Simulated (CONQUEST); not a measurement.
# MoSi2: 7 runs along one coordinate

System: MoSi2 (I4/mmm, 6 atoms in the cell).
Method: Kohn-Sham DFT of a periodic cell, LDA, PseudoDojo NC LDA, no spin polarisation (CONQUEST 1.3).

The 7 runs differ only in the geometry, by an even scaling of the cell at fixed fractional positions. The structure derives from an entry of the Crystallography Open Database.

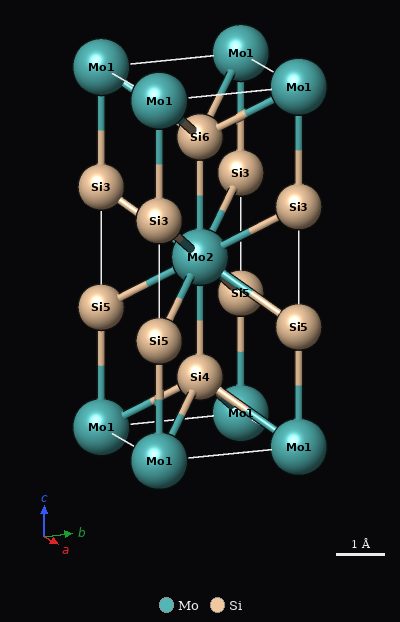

Figure 1. The structure of run 4 (ball-and-stick view of the cell of the calculation, seen slightly off an axis; atoms are numbered from 1 in the order of the input).

### Input of run 4
```
IO.Title Si2Mo
IO.Coordinates coords.dat
IO.FractionalAtomicCoords T
IO.Iprint 2
IO.Iprint_init 1
General.NumberOfSpecies 2
General.PseudopotentialType hamann
AtomMove.TypeOfRun static
AtomMove.FullStress T
Grid.PointsAlongX 32
Grid.PointsAlongY 32
Grid.PointsAlongZ 80
DM.SolutionMethod diagon
Diag.MPMesh T
Diag.GammaCentred T
Diag.MPMeshX 6
Diag.MPMeshY 6
Diag.MPMeshZ 3
Diag.kT 0.00183747
minE.SCTolerance 1e-6
SC.MaxIters 100
IO.AtomChargeOutput T
%block ChemicalSpeciesLabel
1 95.940 Mo
2 28.090 Si
%endblock
```

Command:
```bash
OMP_NUM_THREADS=1 Conquest
```

Lattice vectors (Å) and fractional positions of run 4:
```
   3.200000    0.000000    0.000000
   0.000000    3.200000    0.000000
   0.000000    0.000000    7.861000
Mo  0.000000  0.000000  0.000000
Mo  0.500000  0.500000  0.500000
Si  0.000000  0.000000  0.667000
Si  0.500000  0.500000  0.167000
Si  0.000000  0.000000  0.333000
Si  0.500000  0.500000  0.833000
```

Run 6 has the same physical settings and fractional positions; its lattice vectors (Å) are:
```
   3.242110    0.000000    0.000000
   0.000000    3.242110    0.000000
   0.000000    0.000000    7.964446
```

### Results, with one run withheld

```csv
run,volume per atom (Å³),"free energy per atom, from the lowest run given (meV)",pressure (GPa)
1,12.611,17.24,9.93
2,12.879,4.66,5.30
3,13.148,0.00,0.12
4,13.416,3.38,−4.11
5,13.684,12.95,−7.55
6,13.953,?,?
7,14.221,49.98,−14.09
```

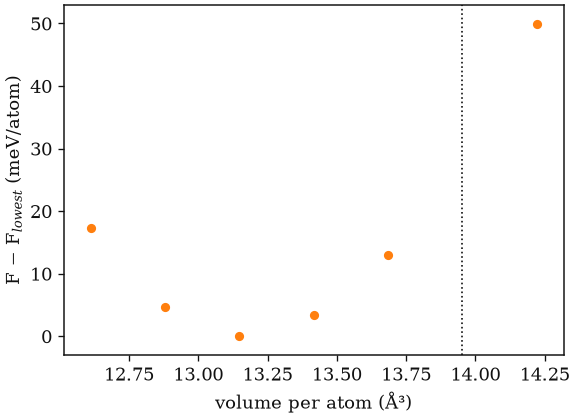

Figure 2. Free energy per atom of the runs given; the dotted line marks run 6.

Fit the runs given and predict run 6.

A cubic polynomial in V^(−2/3) (the Birch–Murnaghan form), fitted to the 6 runs given, misses them by at most 0.17 meV per atom. With x = V^(−2/3) − 0.17806 Å⁻², it reads F = 1.1746 − 1596.6 x + 6.2088e+05 x² + 5.4668e+05 x³ (meV per atom). At run 6 it gives 28.82 meV per atom, and the run itself gives 28.63. The slope of the fit gives a pressure −dF/dV of −11.10 GPa there, and the run prints −11.20 GPa. The two needn't agree exactly: the fit is approximate, and the printed stress is taken on a finite basis. The fit has its minimum at 13.167 Å³ per atom, where V d²F/dV² gives 217 GPa. Cell shape and fractional positions are held, so this is the stiffness under even scaling; the relaxed bulk modulus wasn't computed.

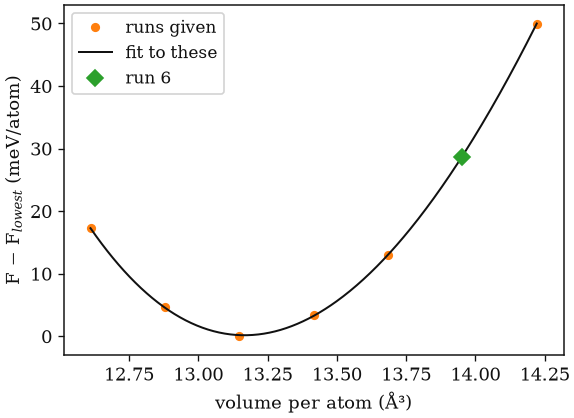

Figure 3. The fit and the withheld run.

### Some lines of the output (run 6)
```
[...]
          DFT Total Energy                 :      -157.498118753060680 Ha
          Free Energy (E-TS)               :      -157.868046122982037 Ha
          DFT Total Energy                 :      -157.851912837867474 Ha
          Free Energy (E-TS)               :      -157.863674618231357 Ha
          DFT Total Energy                 :      -157.862485898009623 Ha
          Free Energy (E-TS)               :      -157.863455877093685 Ha
          DFT Total Energy                 :      -157.863234535152685 Ha
          Free Energy (E-TS)               :      -157.863454278711799 Ha
          DFT Total Energy                 :      -157.863235943623494 Ha
          Free Energy (E-TS)               :      -157.863454041101818 Ha
          DFT Total Energy                 :      -157.863235805385017 Ha
      | Free Energy as E-TS      =      -157.863454041101818 Ha
      |* DFT total energy        =      -157.863235805385017 Ha
    force: Average pressure:    -11.20125370 GPa
```

Notes: With a small basis of atomic orbitals these values can differ much from converged plane-wave results.

Run times: 7 timed runs behind this (LDA equation of state) took 77 s to 1.8 min of wall time each (median 84 s), on one thread of Intel Xeon Platinum 8488C (Sapphire Rapids). The hosts were shared with other jobs.
